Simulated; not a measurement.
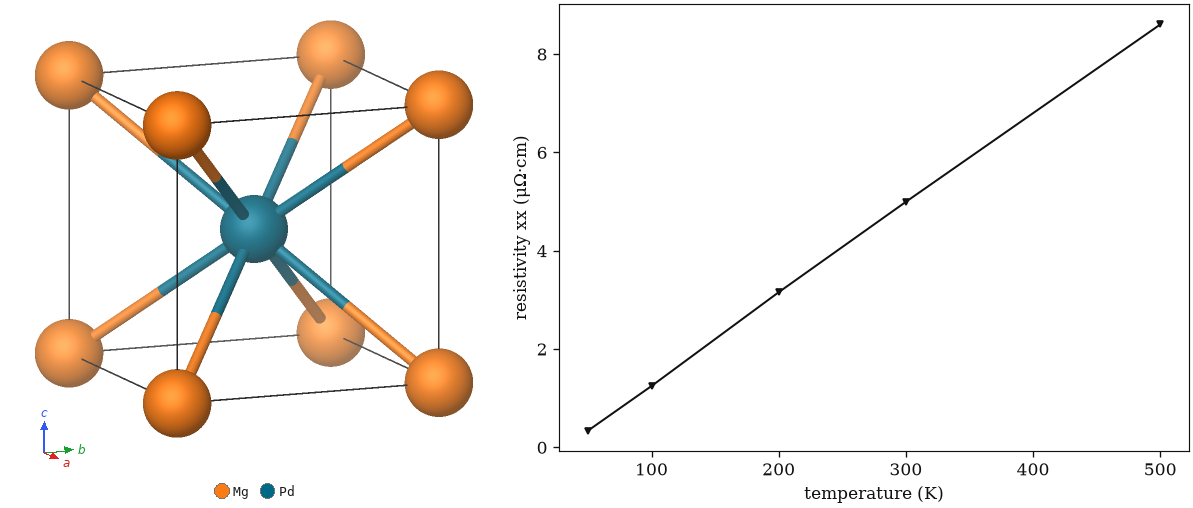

Computed with an electronic-structure code: plane-wave density functional theory, PAW datasets, Methfessel-Paxton smearing 0.2 eV: resistivity and Hall coefficient from the Boltzmann equation with scattering by harmonic phonons alone, displaced supercell. Level: PBE, no spin polarisation.

PAW set soft_2; wave cutoff 420 eV; k mesh 10×10×10; supercell (2, 2, 2); fine mesh 20×20×20.

Cell as given: a = 3.187 Å, b = 3.187 Å, c = 3.187 Å, α = 90.00°, β = 90.00°, γ = 90.00°; 2 atoms.

Caption: Resistivity xx against temperature for MgPd, space group Pm-3m (No. 221). The conventional cell is drawn beside the plot.

The resistivity zz equals the resistivity xx.

The resistivity xx rises from 0.340 μΩ·cm at temperature 50 K to 8.604 μΩ·cm at 500 K. The transport lambda xx is 0.201. The transport lambda zz is 0.201. The plasma energy xx is 6.68 eV. The plasma energy zz is 6.68 eV.

Keep in mind: not converged in the fine mesh; small supercell, couplings not converged in it.

The PBE phonon run behind this took 26 s of wall time on 8 threads of AMD EPYC 7R43 (Zen 3), with a peak memory of 2.1 GiB. The command was `dft run input.yaml --threads 8 --pin off --max-ram 15360MiB --backend cpu --events-out ev --progress --plain --runs-dir out`. The host was shared, so the time is rough. The program was a development build.
